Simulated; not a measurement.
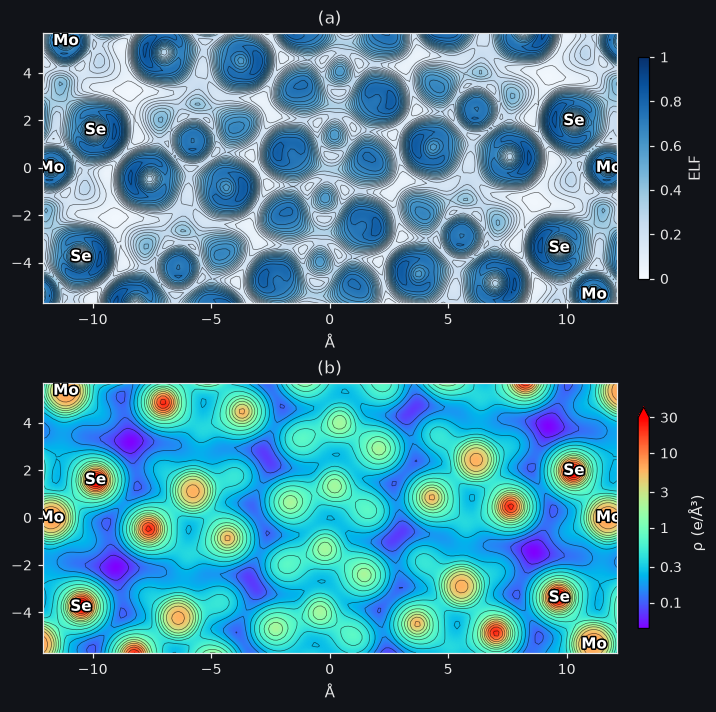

Figure 1: MoSe2. (a) electron localisation function; (b) valence electron density on the (111) plane of the calculation cell.

Space group P6₃/mmc; a structure from a database of computed crystals, not necessarily the ambient phase; computed pressure about 20 GPa in this cell.

These are results of Kohn-Sham DFT of a periodic cell, PBEsol, built-in PAW, not measurements.

In a PAW calculation such maps are meaningful between the atoms, not at the nuclei.

Question: Interpret the plot.

Answer:
- Atoms in the plane: Mo and Se.
- Atoms just off the plane (Mo, 0.4 Å away and Se, 0.3 Å away) can leave unmarked features too.
- Mo–Se (2.46 Å): ρ at the midpoint is about 0.59 e/Å³; the ELF is about 0.45 at the midpoint.
- Between the atoms the lowest density in this plane is 0.04 e/Å³.
- The features right at Mo lie inside the PAW spheres, where the map follows smoothed inner orbitals and isn't to be read closely.

Run time: the PBEsol cell relaxation behind this (12 atoms in its input) took 2 min (wall time) on 4 threads of Intel Xeon Platinum 8375C (Ice Lake), with a peak memory of 1.3 GiB. The host was shared, so the time is rough. The program was a development build.
